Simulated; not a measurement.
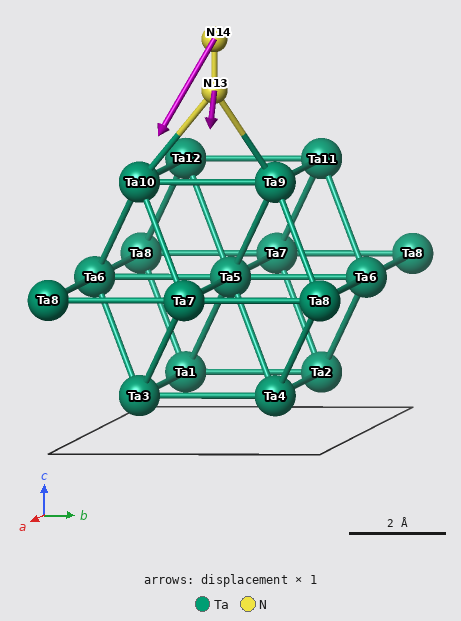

This is a constrained relaxation of a slab of composition Ta6N (cut from the Im-3m phase). The starting structure is drawn; purple arrows show the displacements, at their true length.

The picture is a ball-and-stick view of the cell of the calculation, outlined in the plane, without the vacuum, seen slightly off an axis.

Case: N2 put at a hollow Ta-Ta-Ta site. The slab is the (1 1 0) face of Ta with N2 on it. 4 atoms are held fixed.

All numbers below come from DFT PBE+D3(BJ), scalar-relativistic, plane waves, PAW. (plane-wave cutoff 420 eV; k-point mesh 6 × 6 × 1; occupations gaussian; smearing width 0.1 eV; no spin polarisation; dipole correction; atoms relaxed in a fixed cell; force threshold 0.03 eV/Å; at most 70 steps)

Question: Which element moves most?

Answer: Nitrogen: up to 2.40 Å, against 0.05 Å for tantalum.

Question: What happened in the run?

Answer: After 15 geometry steps the energy has fallen by 3.174 eV per cell of the calculation. The largest force component left free by the constraints goes from 3.5 to 0.016 eV/Å. The atom that moves furthest is N14 (2.40 Å at 37° to the normal (−c side)). By element the largest moves are N 2.40 Å, Ta 0.05 Å. The cell doesn't change. Some distances before and after: Ta12–N14 4.468 → 2.058 Å, Ta10–N14 3.697 → 2.211 Å, Ta10–N13 2.791 → 2.211 Å, Ta9–N13 2.625 → 2.057 Å. New near contacts form, among them: Ta10–N14 (3.70 → 2.21 Å), Ta11–N14 (3.70 → 2.21 Å), Ta12–N14 (4.47 → 2.06 Å). Among the angles between lasting bonds that change: Ta10–N13–N14 139.4° → 72.5°, Ta10–N13–Ta11 72.1° → 98.6°, Ta9–N13–Ta10 63.3° → 83.4°. Cost: 10 min on 4 threads of Intel(R) Xeon(R) Platinum 8259CL CPU @ 2.50GHz (Skylake/Cascade Lake), on a shared host, peak memory 2.1 GiB.

Limits of the set-up: the periodic images lie only 5.7 Å apart, so the values are limited by the cell's size.
